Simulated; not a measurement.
```
Ti Si
1.0
    -5.43383    5.43383   -5.43383
     5.43383   -5.43383   -5.43383
    -5.43383   -5.43383    5.43383
Ti Si
1 31
Direct
  0.00039 0.49983 0.74989
  0.74802 0.49978 0.00167
  0.50035 0.49988 0.25000
  0.25197 0.24748 0.74986
  0.25187 0.49978 0.49772
  0.00025 0.24760 0.00156
  0.74848 0.24790 0.24591
  0.50035 0.99967 0.74981
  0.49636 0.24802 0.49814
  0.25248 0.00378 0.00211
  0.00030 0.99975 0.24987
  0.74810 0.75121 0.74984
  0.74863 0.99598 0.49827
  0.50403 0.75186 0.00202
  0.25238 0.75178 0.25362
  0.00027 0.75145 0.49775
  0.26284 0.76251 0.01247
  0.00031 0.75117 0.24890
  0.74891 0.74741 0.49857
  0.49915 0.49972 0.00133
  0.49928 0.75108 0.74988
  0.25168 0.49969 0.24885
  0.00007 0.49964 0.48715
  0.74880 0.24831 0.99742
  0.73771 0.49952 0.74995
  0.50133 0.25232 0.25095
  0.24784 0.24838 0.49846
  0.00016 0.99868 0.00120
  0.00037 0.23725 0.74994
  0.75269 0.00067 0.25090
  0.50120 0.00069 0.50219
  0.25179 0.99867 0.74988
```

Spin-polarised.

The calculation used DFT PBEsol, scalar-relativistic, plane waves, PAW.

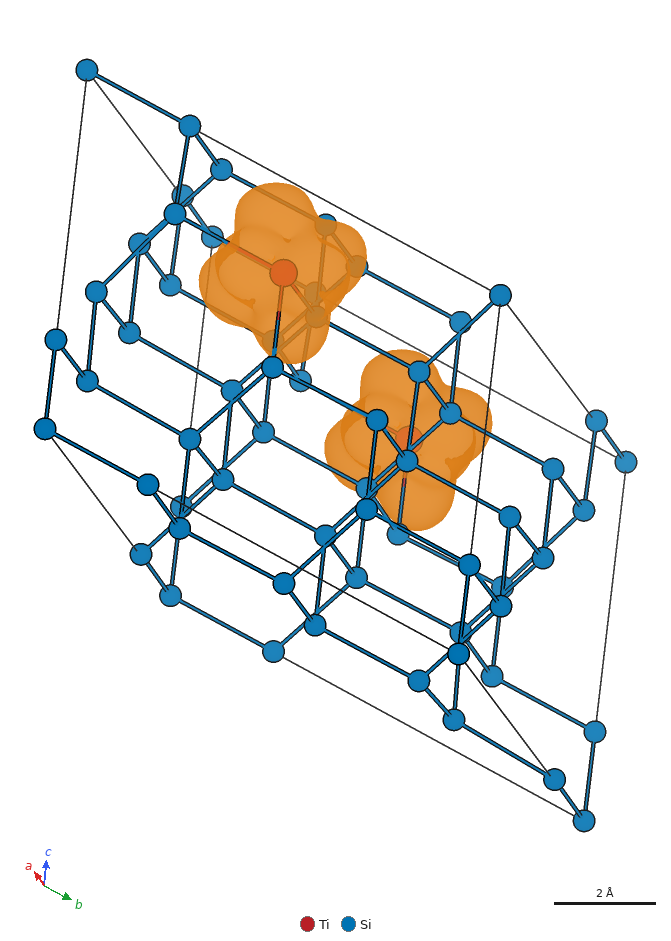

TiSi$_{31}$ (cell charge −1, with a compensating background) (cell with a defect). Isosurface of the spin density (up minus down) at +0.008 e/Å³ (orange), seen at an oblique angle. Sticks mark near contacts.

The density is the valence pseudo-density of a PAW calculation; it isn't the true density close to the nuclei.

Q: Where is the spin, and how is it ordered?

A: The largest spin moments sit on Ti: +0.4 μB in one cell of 32 atoms: with much of the spin spread outside that site. The cell of the calculation (32 atoms) carries 0.9 μB of net spin moment.

Timing: the PBEsol relaxation behind this (32 atoms in its input) needed 6.2 min (wall time) on 4 threads of Arm Neoverse V1, with a peak memory of 2.5 GiB. The command was `dft run input.yaml --threads 4 --pin off --max-ram 10240MiB --backend cpu --events-out ev --progress --plain --runs-dir out`. The host was shared with other jobs. The program was a development build.
